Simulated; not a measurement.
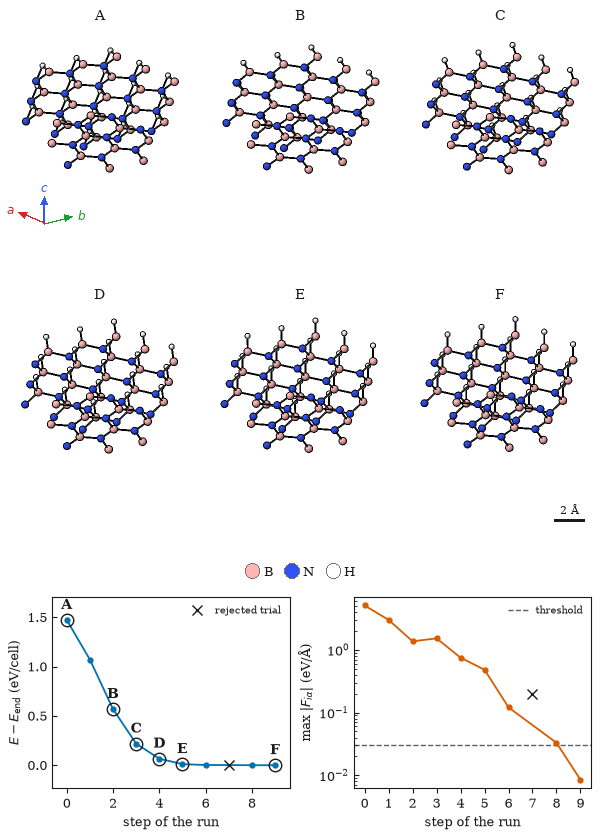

Frames of a constrained relaxation of a slab of composition B₃HN₃ (cut from the R3m phase), marked on the history of the run. Style: ball-and-stick. Shown: the atoms within 5.8 Å of the atom that moves most (axes of the 3 × 3 repeat of the cell, outlined in the plane, without the vacuum), from a free direction.

Case: H put at a bridge B-N site. The slab is the (0 0 1) face of BN with H on it. 2 atoms are held fixed.

These are results of an electronic-structure code, DFT PBE+D3(BJ), scalar-relativistic, plane waves, PAW, not measurements.

The input:
```yaml
crystal:
  lattice:
    - [2.5061138137, 0.0, 0.0]
    - [-1.2530569069, 2.1703582275, 0.0]
    - [0.0, 0.0, 25.5926876598]
  atoms:
    - { symbol: B, position: [0.6666666667, 0.3333333333, 0.3321261179] }
    - { symbol: "N", position: [0.3333333333, 0.6666666667, 0.3322402185] }
    - { symbol: B, position: [0.3333333333, 0.6666666667, 0.4620997201] }
    - { symbol: "N", position: [0.0, 0.0, 0.4621445588] }
    - { symbol: B, position: [0.0, 0.0, 0.5919331885] }
    - { symbol: "N", position: [0.6666666667, 0.3333333333, 0.5920079078] }
    - { symbol: H, position: [0.8333333333, 0.6666666667, 0.6271742026], spin: 1.0 }
basis:
  ecutwfc: 420
kpoints:
  mp_grid: { grid: [12, 12, 1] }
hamiltonian:
  xc: pbe
  dispersion: d3bj
scf:
  occupations: { method: gaussian, width: 0.05 }
output:
  forces: true
  eigenvalues: true
  populations: true
  write_density: true
  write_potential: true
  elf: true
  volumetric_format: npy
magnetization:
  spin_polarized: true
relax:
  adjacent_minimum: "off"
  f_tol: 0.03
  max_steps: 70
  constraints: [{ sites: [0, 1] }]
efield:
  axis: 3
  dipole_correction: true
  ramp_width: 0.04
```

Run as
```bash
dft run input.yaml --threads 1 --pin off --max-ram 2560MiB --backend cpu --events-out ev --progress --plain --runs-dir out
```

> What happens along the run?

Over 8 accepted moves (9 points after the start) the energy falls by 1.473 eV per cell of the calculation. The largest force component left free by the constraints goes from 5.1 to 0.0085 eV/Å. The line search rejected the trial step at point 7 of the run, counted from 0. The atom that moves furthest is H7 (0.78 Å at 45° to the normal (+c side)). By element the largest moves are H 0.78 Å, N 0.22 Å, B 0.21 Å. The lattice vectors keep their values. Some distances before and after: N6–H7 1.155 → 2.148 Å, B5–H7 1.156 → 1.322 Å, B5–N6 1.447 → 1.471 Å. Among the angles between lasting bonds that change: N6–B5–H7 108.2° → 100.4°, N6–B5–N6 120.0° → 116.8°, B5–N6–B5 120.0° → 116.8°. The program noted that the starting moments weren't kept. Cost: 9.3 min on 1 thread of Arm Neoverse V1, on a shared host, peak memory 0.52 GiB. From step 0 to 2: H7 moves most (0.21 Å), energy −0.904 eV per cell of the calculation. From step 2 to 3: H7 moves most (0.19 Å), energy −0.350 eV per cell of the calculation. From step 3 to 4: H7 moves most (0.19 Å), energy −0.152 eV per cell of the calculation. From step 4 to 5: H7 moves most (0.16 Å), energy −55.6 meV per cell of the calculation. From step 5 to 9: H7 moves most (0.12 Å), energy −10.7 meV per cell of the calculation.

Limits of the set-up: the periodic images lie only 2.5 Å apart, so the values are limited by the cell's size.
